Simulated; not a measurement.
**AlN: a changed input and its effect**

System: AlN (P1, 12 atoms in the cell).
Method of run A: DFT PBE, scalar-relativistic, plane waves, PAW, no spin polarisation.

The structure derives from a Materials Project entry. Text and figures count atoms from 1; the logs count them from 0 in places.

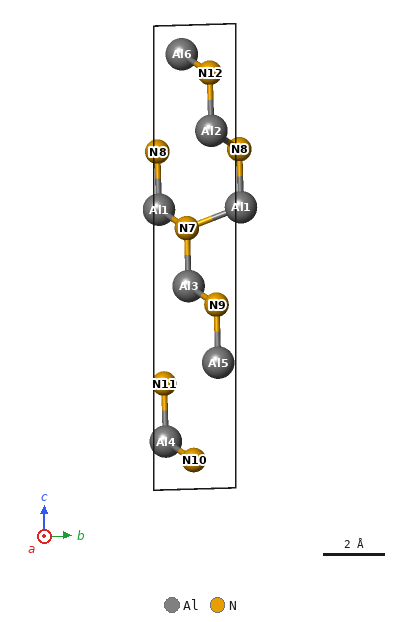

The structure (ball-and-stick view of the cell of the calculation, set on other vectors, along the a axis; atoms are numbered from 1 in the order of the input). An atom can appear more than once, as a periodic image.

Input, run A:
```yaml
crystal:
  lattice:
    - [2.2015871003, -2.2015871003, 0.0]
    - [2.2015871003, 0.0, -2.2015871003]
    - [9.9071419513, 8.4394172178, 8.0724860344]
  atoms:
    - { symbol: Al, position: [0.9340333333, -0.1319333333, 0.3958] }
    - { symbol: Al, position: [0.2951444444, 0.2569555556, 0.2291333333] }
    - { symbol: Al, position: [0.5729222222, 0.4791777778, 0.5624666667] }
    - { symbol: Al, position: [0.8507, 0.7014, 0.8958] }
    - { symbol: Al, position: [0.2118111111, 0.0902888889, 0.7291333333] }
    - { symbol: Al, position: [0.6562555556, 0.6458444444, 0.0624666667] }
    - { symbol: "N", position: [0.5937555556, 0.5208444444, 0.4374666667] }
    - { symbol: "N", position: [0.9548666667, -0.0902666667, 0.2708] }
    - { symbol: "N", position: [0.2326444444, 0.1319555556, 0.6041333333] }
    - { symbol: "N", position: [0.5104222222, 0.3541777778, 0.9374666667] }
    - { symbol: "N", position: [-0.1284666667, -0.2569333333, 0.7708] }
    - { symbol: "N", position: [0.3159777778, 0.2986222222, 0.1041333333] }
basis:
  ecutwfc: 420
kpoints:
  mp_grid: { grid: [8, 8, 2] }
hamiltonian:
  xc: pbe
scf:
  occupations: { method: gaussian, width: 0.05 }
output:
  forces: true
  stress: true
  eigenvalues: true
```

Launched with:
```bash
dft run input.yaml --threads 2 --pin off --max-ram 5120MiB --backend cpu --events-out ev --progress --plain --runs-dir out
```

Hardware: 2 threads of Arm Neoverse V2, 24 GiB of memory available, shared host.

Output, shortened to warnings, some set-up lines, iterations and results (run A):
```
Basis set: ecut = 420 eV, 2487 PW (Γ), exchange–correlation on 48×48×216 points (8 copies of the dense FFT grid, shifted against one another)
Symmetry: 1 space group operations
k-points: 68 of 128 (time reversal used)
Initial density: superposition of atomic densities (neutral atoms: chi_scale 0, normalization atom), corrected by the library's trained network
[...]
SCF iter   1: F=—  HF=-5543.540510 eV  |F-HF|=—  |Δ(HF+E_count)|=         —  Δρ=2.31e-3  dr2=1.79e-2  ethr=1.77e-3  ⟨swp⟩=7.5  Hψ=13090  notcnv=0  defer=145
SCF iter   2: F=—  HF=-5543.537842 eV  |F-HF|=—  |Δ(HF+E_count)|=   2.67e-3  Δρ=1.06e-3  dr2=4.80e-3  ethr=3.73e-5  ⟨swp⟩=1.2  Hψ=3212  notcnv=0  defer=246
SCF iter   3: F=—  HF=-5543.537210 eV  |F-HF|=—  |Δ(HF+E_count)|=   6.32e-4  Δρ=3.95e-4  dr2=7.41e-4  ethr=1.00e-5  ⟨swp⟩=2.9  Hψ=3254  notcnv=0  defer=71
SCF iter   4: F=—  HF=-5543.537044 eV  |F-HF|=—  |Δ(HF+E_count)|=   1.66e-4  Δρ=1.64e-4  dr2=7.67e-5  ethr=1.54e-6  ⟨swp⟩=2.0  Hψ=3036  notcnv=0  defer=71
SCF iter   5: F=—  HF=-5543.536893 eV  |F-HF|=—  |Δ(HF+E_count)|=   1.51e-4  Δρ=4.09e-5  dr2=4.73e-6  ethr=1.60e-7  ⟨swp⟩=2.2  Hψ=3127  notcnv=0  defer=72
SCF iter   6: F=—  HF=-5543.536892 eV  |F-HF|=—  |Δ(HF+E_count)|=   8.08e-7  Δρ=1.73e-5  dr2=4.07e-7  ethr=9.84e-9  ⟨swp⟩=2.1  Hψ=3175  notcnv=0  defer=83
SCF iter   7: F=-5543.536892 eV  HF=-5543.536892 eV  |F-HF|=1.10e-8  |Δ(HF+E_count)|=   6.97e-8  Δρ=4.39e-6  dr2=2.54e-8  ethr=2.08e-10  ⟨swp⟩=11.0  Hψ=9983  notcnv=0
SCF 1 converged in 7 iterations: F = -5543.536892 eV  dr2 = 2.54e-8
SCF converged after 7 iterations
Free energy (F): -5543.536892 eV
Harris-Foulkes:  -5543.536892 eV  (|F-HF|=1.10e-8)
Internal energy: -5543.536892 eV  (E = F + TS)
E sigma→0 (E₀):  -5543.536892 eV
Fermi energy:    8.534814 eV
--- Per-component energies (eV) ---
  E_band       = 86.029866
  E_kinetic    = 948.669793
  E_local      = -1341.781288  (includes V_loc(G=0)·N_el)
  E_nonlocal   = 331.819444
  E_hartree    = 465.131961
  E_xc         = -608.621621
  E_vxc        = -644.675361  (∫ρ·V_xc dr)
  E_paw        = -3569.708637  (= ΣΔE_a)
  E_vpaw       = -138.267178  (= ΣTr[D̂ρ^β])
  E_aug_tail   = 0.000582  (compensation charges beyond the density's cutoff)
  E_ewald      = -1769.047126
  E_smearing   = -0.000000  (= −TS)
  E_closure    = -0.000000  (closes the sum)
  Σ components = -5543.536892   (vs F -5543.536892, Δ=0.00e0)
--- Forces (eV/Å), atoms counted from 1 ---
  atom   1  Al     0.03177585     0.03603232     0.03530674
  atom   2  Al     0.08159367     0.19655469     0.13370817
  atom   3  Al     0.03516083     0.03604346     0.03584720
  atom   4  Al    -0.58769531    -1.04209900    -0.76849901
  atom   5  Al     0.03689053     0.05143819     0.04646645
  atom   6  Al    -0.49198070     0.64729641     0.43750318
  atom   7  N     -0.03517327    -0.03301531    -0.03432269
  atom   8  N     -0.03608736    -0.02125503    -0.02108536
  atom   9  N     -0.03208366    -0.03798784    -0.03685569
  atom  10  N      0.90189444    -0.71873892    -0.23624280
  atom  11  N     -0.03091065    -0.06795643    -0.07938527
  atom  12  N      0.12665444     0.95370989     0.48758820
  max |Σ_I F_I| component: 3.88e-5 eV/Å
--- Stress (GPa, compression-positive) ---
       -4.936587       2.392268       2.578977
        2.392260       4.377986       4.725247
        2.578980       4.725255      -0.181428
  P = ⅓ Tr σ = -0.2467 GPa (-2.467 kbar)
```

For run B the input was changed thus:
```diff
+  max_iter: 80
+magnetization:
+  spin_polarized: true
+  initial_magnetization: 1
```

How does run B compare with run A?

The energy is the same within 0.01 meV per atom. With spin allowed, the absolute moment of the cell comes to 0.00 μB. The SCF takes 18 iterations against 7. On the same kind of shared host run B took about 4.5 times as long. The two runs start from different initial densities, which also moves the count.

Output, shortened to warnings, some set-up lines, iterations and results (run B):
```
WARN: the starting moments were not kept: the SCF closed with an absolute magnetisation of 3.9e-6 μB, where they sum to 1 μB in size (12 sites). That is at most 0.1 of that sum. Measured as dr2_m measures the in/out step, that magnetisation stands 2.6e-12 eV from none, at or under the dr2_threshold of 1.0e-7 eV: it is no larger than a step whose dr2_m would equal this threshold. The system may …
Basis set: ecut = 420 eV, 2487 PW (Γ), exchange–correlation on 48×48×216 points (8 copies of the dense FFT grid, shifted against one another)
Symmetry: 1 space group operations
k-points: 68 of 128 (time reversal used)
Initial density: superposition of atomic densities (chi_scale 0.1, normalization cell, long waves kept (reshape's long-wave potential 0.00 eV rms))
[...]
SCF iter   1: F=—  HF=-5549.249200 eV  |F-HF|=—  |Δ(HF+E_count)|=         —  Δρ=6.58e-2 (↑6.43e-2 ↓6.58e-2)  dr2=2.69e1  dr2_m=1.05e-1  M=1.000 μB ∫|m|=1.000 μB  β_m=1.00  …
SCF iter   2: F=—  HF=-5546.147139 eV  |F-HF|=—  |Δ(HF+E_count)|=         —  Δρ=4.22e-2 (↑3.58e-2 ↓4.22e-2)  dr2=9.84e0  dr2_m=1.01e-1  M=0.000 μB ∫|m|=0.104 μB  β_m=0.30  …
SCF iter   3: F=—  HF=-5543.706070 eV  |F-HF|=—  |Δ(HF+E_count)|=    2.44e0  Δρ=1.99e-2 (↑1.99e-2 ↓1.95e-2)  dr2=1.22e0  dr2_m=5.48e-2  M=0.000 μB ∫|m|=0.088 μB  β_m=0.30  …
SCF iter   4: F=—  HF=-5543.552149 eV  |F-HF|=—  |Δ(HF+E_count)|=   1.54e-1  Δρ=1.38e-2 (↑1.38e-2 ↓1.23e-2)  dr2=3.65e-1  dr2_m=2.93e-2  M=0.000 μB ∫|m|=0.070 μB  β_m=0.30  …
SCF iter   5: F=—  HF=-5543.523941 eV  |F-HF|=—  |Δ(HF+E_count)|=   2.82e-2  Δρ=4.19e-3 (↑4.19e-3 ↓3.63e-3)  dr2=1.46e-2  dr2_m=1.54e-2  M=0.000 μB ∫|m|=0.055 μB  β_m=0.30  …
[... 9 lines ...]
SCF iter  15: F=—  HF=-5543.536892 eV  |F-HF|=—  |Δ(HF+E_count)|=   6.32e-9  Δρ=1.72e-6 (↑1.03e-6 ↓1.72e-6)  dr2=8.18e-9  dr2_m=1.83e-9  M=0.000 μB ∫|m|=0.000 μB  β_m=0.55  …
SCF iter  16: F=—  HF=-5543.536892 eV  |F-HF|=—  |Δ(HF+E_count)|=   1.28e-9  Δρ=9.44e-7 (↑9.44e-7 ↓5.27e-7)  dr2=3.83e-9  dr2_m=3.57e-10  M=0.000 μB ∫|m|=0.000 μB  β_m=0.47  …
SCF iter  17: F=—  HF=-5543.536892 eV  |F-HF|=—  |Δ(HF+E_count)|=  3.15e-10  Δρ=3.22e-7 (↑3.22e-7 ↓2.25e-7)  dr2=2.75e-10  dr2_m=5.91e-11  M=0.000 μB ∫|m|=0.000 μB  β_m=0.51  …
SCF iter  18: F=-5543.536892 eV  HF=-5543.536892 eV  |F-HF|=1.64e-11  |Δ(HF+E_count)|=  4.55e-11  Δρ=1.05e-7 (↑1.05e-7 ↓1.01e-7)  dr2=3.92e-11  dr2_m=8.57e-12  M=0.000 μB …
SCF 1 converged in 18 iterations: F = -5543.536892 eV  dr2 = 3.92e-11
WARN: the starting moments were not kept: the SCF closed with an absolute magnetisation of 3.9e-6 μB, where they sum to 1 μB in size (12 sites). That is at most 0.1 of that sum. Measured as dr2_m measures the in/out step, that magnetisation stands 2.6e-12 eV from none, at or under the dr2_threshold …
SCF converged after 18 iterations
Magnetization: 0.0000 μB (24.0000 up, 24.0000 down)
Absolute magnetization: 0.0000 μB (∫|ρ↑−ρ↓|, with the PAW one-centre terms)
Spin contamination: 0.0000 ħ² per cell (⟨S²⟩ above its minimum at these occupations)
Per-site moments (μB) at R_I (Å): [(1.4437548102884602e-8, 0.7864850224673899), (2.2256892730433546e-8, 0.7864850224673896), (1.4810664285541222e-8, 0.7864850222949303), (-9.07182265971844e-8, 0.7864850224673894), (1.2406118043676311e-8, 0.7864850224673897), (-7.656064503695543e-8, …
Free energy (F): -5543.536892 eV
Harris-Foulkes:  -5543.536892 eV  (|F-HF|=1.64e-11)
Internal energy: -5543.536892 eV  (E = F + TS)
[...]
```

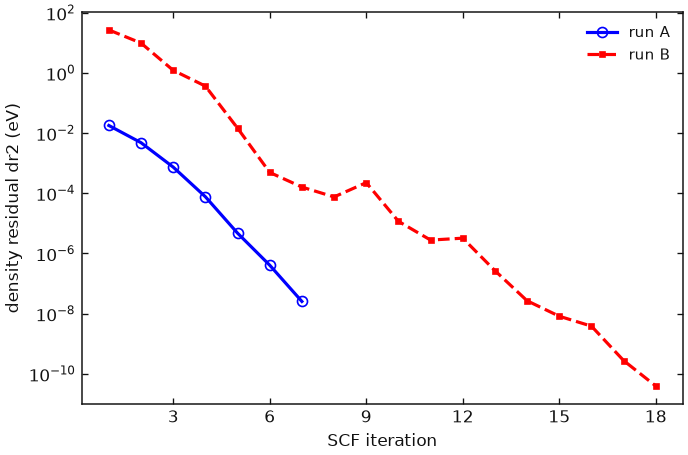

Convergence of the two runs: density residual dr2 against the SCF iteration. Run A takes 7 iterations in all, and run B takes 18.

The two runs side by side:

| quantity | run A | run B |
| --- | --- | --- |
| outcome | converged | converged |
| free energy per atom (eV) | −461.9614 | −461.9614 |
| gap on the mesh (eV) | 2.65 | 2.65 |
| pressure (GPa) | −0.25 | −0.25 |
| largest force (eV/Å) | 1.422 | 1.422 |
| SCF iterations | 7 | 18 |
| irreducible k-points | 68 | 68 |
| plane waves at Γ | 2487 | 2487 |
| net moment of the cell (μB) | – | 0.00 |
| absolute moment of the cell (μB) | – | 0.00 |
| wall time (shared host) | 12 s | 53 s |

For run B: A setting was made wrong on purpose: a spin that needn't suit the system (`magnetization`). It hardly changed the energy here: the run converged to that of the sound run within 1 meV per atom. Warnings: starting moments were lost or changed.
